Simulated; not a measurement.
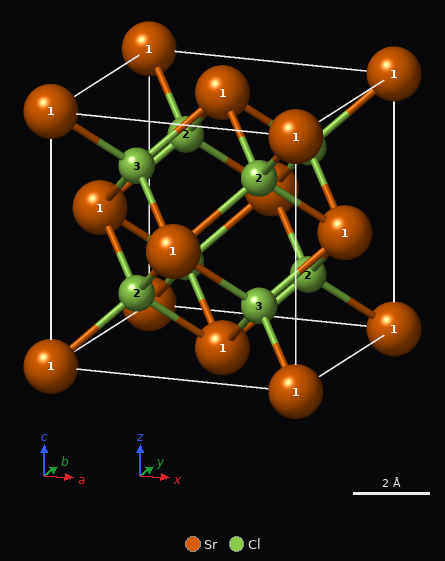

Energy scan for crystalline SrCl2 (Fm-3m), in which the ratio of the cell's length along [111] to its lengths across, counted as 1 for the reference, is changed at fixed volume (a trigonal path), with the atoms kept at their fractional coordinates. x, y and z are the Cartesian axes of the input. The picture shows the reference cell. A ball-and-stick model of the conventional cell (4 times the calculation's cell), seen slightly off an axis. Lengths and directions refer to the drawn axes.

Level of theory: DFT PBEsol, scalar-relativistic, plane waves, PAW. Set-up: plane-wave cutoff 420 eV; k-point mesh 6 × 6 × 6; occupations gaussian; smearing width 0.05 eV; no spin polarisation. Energies (free energies at the smearing named) are counted from the cell as listed in its source, which wasn't relaxed.

```
Sr Cl
1.0
     0.00000    3.48550    3.48550
     3.48550    0.00000    3.48550
     3.48550    3.48550    0.00000
Sr Cl
1 2
Direct
  0.00000 0.00000 0.00000
  0.25000 0.25000 0.25000
  0.75000 0.75000 0.75000
```

Question: Give the energy at each point (the relative ratio: 0.50, 0.60, 0.71, 0.85, 0.93, 1.00, 1.08, 1.20, 1.41, 1.70, 2.00).

Answer:
| axial ratio over its reference value | E − E(ref) (meV/atom) |
| --- | --- |
| 0.50 | 4441 |
| 0.60 | 1672 |
| 0.71 | 502 |
| 0.85 | 69 |
| 0.93 | 11 |
| 1.00 | 0 |
| 1.08 | 7 |
| 1.20 | 29 |
| 1.41 | 66 |
| 1.70 | 120 |
| 2.00 | 201 |

Of the computed points the lowest is at the relative ratio 1.00, 0 meV/atom. The unrelaxed reference is under a pressure of −1.0 GPa. The distortion takes the space group from Fm-3m to R-3m. At the relative ratio 2.00 the cell of the drawing goes a 6.971 → 7.825 Å, b 6.971 → 7.825 Å, c 6.971 → 7.825 Å, α 90.0° → 60.0°, β 90.0° → 60.0°, γ 90.0° → 60.0°.

As a plot:

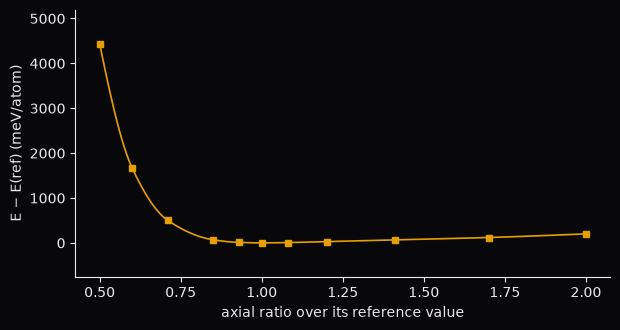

Cost: 11 of the runs behind this (PBEsol single point; inputs of 3 atoms) took 0.55 to 0.88 s of wall time each (median 0.8 s), on one thread (processor not recorded). The program was a development build.
